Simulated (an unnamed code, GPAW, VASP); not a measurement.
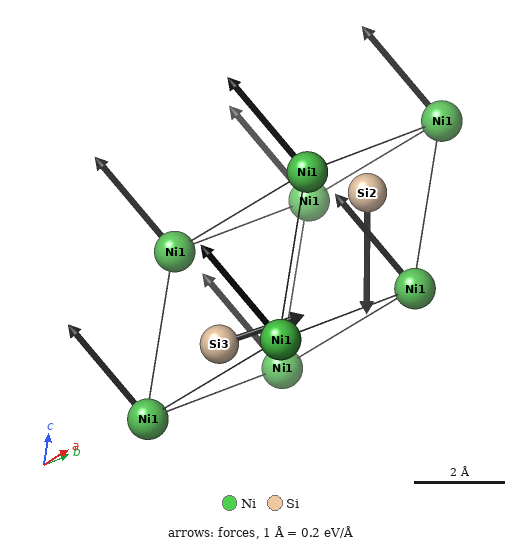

Si₂Ni (3 atoms) with its atoms moved off their places at random, by some hundredths of an ångström. The arrows are the forces from the unnamed code (unnamed-code PAW). The parent cell is a structure as deposited in the Crystallography Open Database.

```
Ni Si
1.0
     0.00000    2.70300    2.70300
     2.70300    0.00000    2.70300
     2.70300    2.70300    0.00000
Ni Si
1 2
Direct
  0.00493 0.00989 0.99540
  0.75332 0.75088 0.76642
  0.24470 0.25296 0.25518
```

The same cell was run in three programs or potential sets. Alike in all runs: functional PBE; k mesh 9 × 9 × 9 on the run's cell of 3 atoms; occupations fermi-dirac, width 0.05 eV; collinear spin, ferromagnetic start; no spin-orbit coupling. The table gives the size of the force on each atom, with the net force on the cell removed.

| program | force on Ni1 (eV/Å) | force on Si2 (eV/Å) | force on Si3 (eV/Å) |
| --- | --- | --- | --- |
| unnamed code (unnamed-code PAW) | 0.466 | 0.465 | 0.329 |
| VASP (PBE potentials, release 64 Ni, Si) | ? | ? | ? |
| GPAW (PAW data 1.2.1) | 0.487 | 0.477 | 0.339 |

Q: Estimate the row of VASP (PBE potentials, release 64 Ni, Si).

A: 0.466 eV/Å on Ni1, 0.466 eV/Å on Si2 and 0.330 eV/Å on Si3. The medians of the other rows are 0.476, 0.471, 0.334 eV/Å.

Q: How well do the programs agree?

A: The force on Si2 spans 0.465 to 0.477 eV/Å. Against the median force vectors, the rows deviate by 0.001 eV/Å rms as a rule, and GPAW (PAW data 1.2.1) most, by 0.015 eV/Å. With one functional throughout, the spread comes from potentials, basis sets and numerical settings. Deviations count direction as well as size.

Run times:

|  | unnamed code | VASP | GPAW |
| --- | --- | --- | --- |
| wall time | 71 s | – | – |
| run on | 1 thread | – | – |
| processor | Intel Xeon at 2.3 GHz | – | – |
| launch command | `dft run input.yaml --threads 1 --pin off --max-ram 3584MiB --backend cpu --events-out ev --progress --plain --runs-dir out` | `mpirun -np 1 vasp_std > vasp.out` | `OMP_NUM_THREADS=1 python run.py` |

Each time is that of a single run on a host shared with other jobs, which can slow it. A run may also have computed things that aren't shown. The unnamed code was a development build. These times show the scale of the cost.
